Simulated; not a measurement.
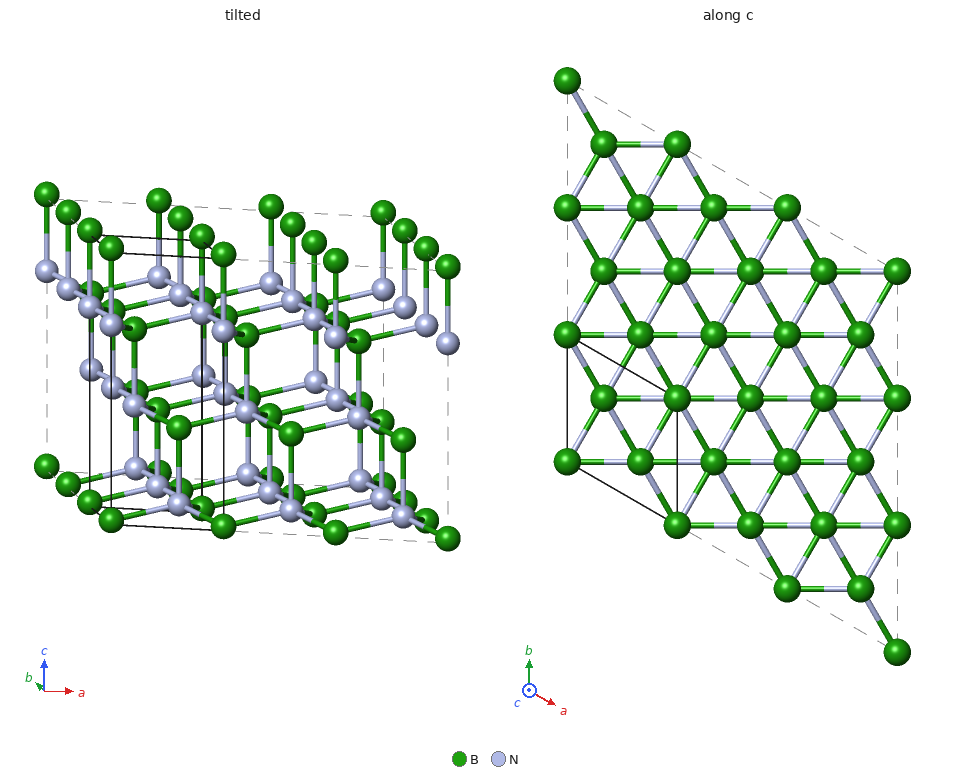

The image is a ball-and-stick drawing of a crystal, viewed slightly off an axis and along the c axis. The conventional unit cell (solid box) is repeated to 3×3×1 cells.

- The material is BN.
- It belongs to space group R3m (No. 160) and has a rhombohedral (trigonal R) lattice.
- In the cell are 3 B, 3 N, which makes 3 formula units.
- Within bonding distance, the neighbour counts come to B 4 and N 4.

The model was built from a structure listed in the Materials Project. The cell was then strained or its atoms displaced on purpose. The program was used for an electronic-structure calculation on it.

At this level of theory the cell isn't at rest (stretched, at -36 GPa and force components up to 1.6 eV/Å), so its distances can differ from those at equilibrium, the more so the softer the solid.

Cost: the PBE single point behind this (2 atoms in its input) took 2.2 s on one thread (processor not recorded). The program was a development build.
